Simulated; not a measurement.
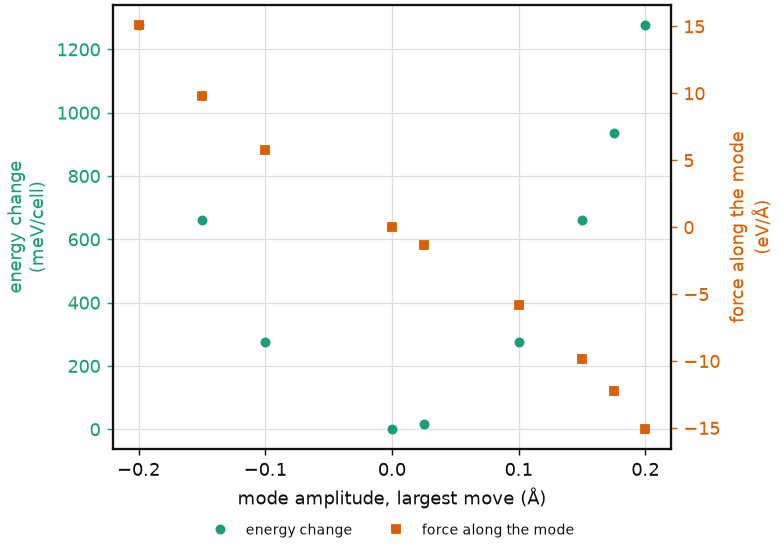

The figure shows the energy change and force along the mode against mode amplitude for Ru, space group P6_3/mmc (No. 194).

Structure:
```
CELL_PARAMETERS angstrom
2.68952 0.00000 0.00000
-1.34476 2.32920 0.00000
0.00000 0.00000 4.25192
ATOMIC_POSITIONS crystal
Ru 0.33333 0.66667 0.25000
Ru 0.66667 0.33333 0.75000
```

Displacement pattern for amplitude 1 (x, y, z for each atom, in the order of the cell):
| atom | x | y | z |
| --- | --- | --- | --- |
| Ru1 | 0.00 | 0.00 | −1.00 |
| Ru2 | 0.00 | 0.00 | 1.00 |

Calculation: a normal mode of the cell frozen into a crystal at growing amplitude, by plane-wave density functional theory with PAW datasets, free energies less that of the undisturbed cell; scalar-relativistic. Level: PBEsol, no spin polarisation.

wave cutoff 420 eV; k mesh 24×24×14; occupations Gaussian; smearing width 0.15 eV; k shift (0, 0, 0) (mesh steps); start relaxed.

The points at mode amplitude −0.15, −0.05, 0.1 and 0.2 follow from computed ones by symmetry.

The points at mode amplitude −0.050 Å, 0.050 Å, 0.075 Å and 0.125 Å are left out of the plot. What values does the calculation give there?

```json
{"mode amplitude, largest move (Å)": "-0.050", "energy change (meV/cell)": "66.0", "force along the mode (eV/Å)": "2.7"}
{"mode amplitude, largest move (Å)": "0.050", "energy change (meV/cell)": "66.0", "force along the mode (eV/Å)": "-2.7"}
{"mode amplitude, largest move (Å)": "0.075", "energy change (meV/cell)": "150.7", "force along the mode (eV/Å)": "-4.1"}
{"mode amplitude, largest move (Å)": "0.125", "energy change (meV/cell)": "442.1", "force along the mode (eV/Å)": "-7.7"}
```

Cost: 9 of the runs behind this (PBEsol single point; inputs of 2 atoms) needed 16 to 26 s of wall time each (median 21 s), on 2 threads of AMD EPYC (Zen 3). Launch command: `dft run input.yaml --threads 2 --pin off --max-ram 5120MiB --backend cpu --events-out ev --progress --plain --runs-dir out`. The hosts were shared with other jobs. The program was a development build.
